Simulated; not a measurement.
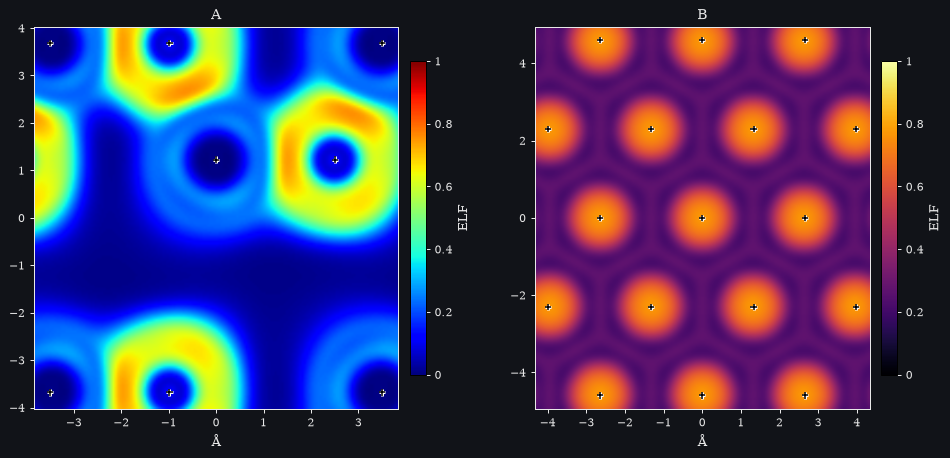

The electron localisation function of 2 systems, each on a plane through atoms (crosses mark nuclei in the plane).

These are results of DFT LDA, scalar-relativistic, plane waves, PAW, not measurements.

System 1: InAs, the (110) plane of the conventional cell. Space group P6₃mc; a point of a scan over the structure, not its minimum; a structure from a database of computed crystals, not necessarily the ambient phase; changed on purpose from its base cell (shift of As3 along [0 0 1], its symmetry partners moved alike: -0.104 A in the relaxed cell; c/a of the conventional cell at fixed volume 1.6442); not relaxed (largest force 0.9 eV/Å); PAW files of the earlier set (soft_1).

```
In As
1.0
     4.25038    0.00000    0.00000
    -2.12519    3.68094    0.00000
     0.00000    0.00000    6.98846
In As
2 2
Direct
  0.66667 0.33333 0.50060
  0.33333 0.66667 0.00060
  0.66667 0.33333 0.85998
  0.33333 0.66667 0.35998
```

System 2: Rh, the (101) plane of the calculation cell. Space group Fm-3m; computed without spin polarisation; PAW files of the earlier set (soft_1).

```cif
data_structure
_symmetry_space_group_name_H-M 'P 1'
_symmetry_Int_Tables_number 1
_cell_length_a 2.6545
_cell_length_b 2.6545
_cell_length_c 4.5978
_cell_angle_alpha 73.221
_cell_angle_beta 73.221
_cell_angle_gamma 60.000
_cell_volume 26.45
loop_
_atom_site_label
_atom_site_type_symbol
_atom_site_fract_x
_atom_site_fract_y
_atom_site_fract_z
_atom_site_occupancy
Rh1 Rh 0.50000 0.50000 0.50000 1
Rh2 Rh 0.00000 0.00000 0.00000 1
```

Q: Match each panel to its system.

A: Panel A is system 1, InAs: the plane holds In and As. In–As (2.51 Å): the ELF peaks at about 0.75 between the atoms. Panel B is system 2, Rh: the plane holds Rh. Rh–Rh (2.65 Å): the ELF is about 0.25 at the midpoint; no localised pair shows between them.

Timing: of two timed runs behind this (LDA single point; inputs of 2 to 4 atoms), the shorter took 20 s of wall time and the longer 44 s, on 2 threads of Arm Neoverse V1. Launch command: `dft run input.yaml --threads 2 --pin off --max-ram 4096MiB --backend cpu --events-out ev --progress --plain --runs-dir out`. The hosts were shared, and the program was a development build.
